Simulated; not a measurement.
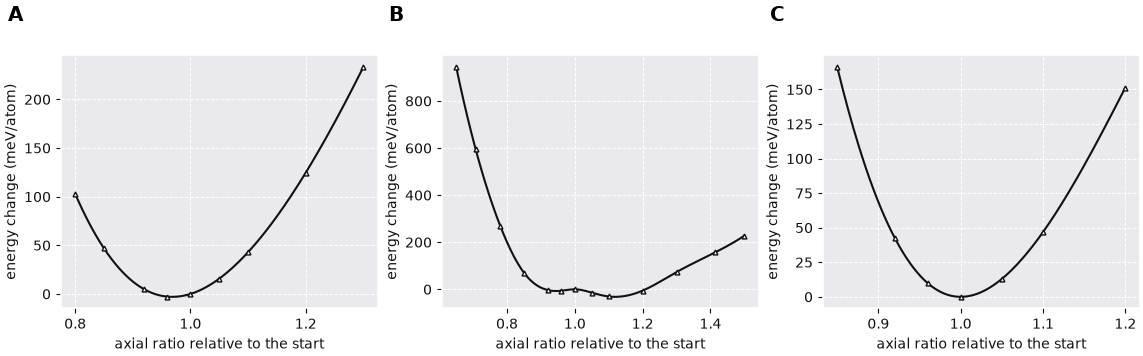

Each panel shows the energy change against relative axial ratio for one of these solids: PtS₂, P-3m1 (No. 164), 18.3 Å³/atom, path axial; TaRu, Pm-3m (No. 221), 15.5 Å³/atom, path tetragonal; TiSi₂, Immm (No. 71), 13.8 Å³/atom, path axial.

Calculation: deformation of a crystal at fixed volume, lengths along the axis scaled against those across it, fractional coordinates fixed, by plane-wave density functional theory with PAW datasets, free energies less that of the undisturbed cell, pressure positive in compression; scalar-relativistic. Level: PBEsol, no spin polarisation.

**Match the panels to the solids.**

A is PtS₂ (energy change from −3 meV/atom to 233 meV/atom); B is TaRu (energy change from −30 meV/atom to 944 meV/atom); C is TiSi₂ (energy change from 0 meV/atom to 166 meV/atom).

For PtS₂, limits of the calculation: gap closes along the scan on a mesh chosen for the insulator; reference crystal is not relaxed; the atomic fractions, and in a volume scan the shape, are frozen while scaling, which makes layered, chain and framework solids too stiff.

For TaRu, limits of the calculation: atoms far too close at some points of the scan.

For TiSi₂, limits of the calculation: the atomic fractions, and in a volume scan the shape, are frozen while scaling, which makes layered, chain and framework solids too stiff.

Timing: 29 of the runs behind this (PBEsol single point; inputs of 2 to 3 atoms) needed 6.7 s to 1.7 min of wall time each (median 16 s), on one thread of Arm Neoverse V1 or Intel Xeon Platinum 8488C (Sapphire Rapids). Launch command: `dft run input.yaml --threads 1 --pin off --max-ram 2560MiB --backend cpu --events-out ev --progress --plain --runs-dir out`. The hosts were shared, and the program was a development build.
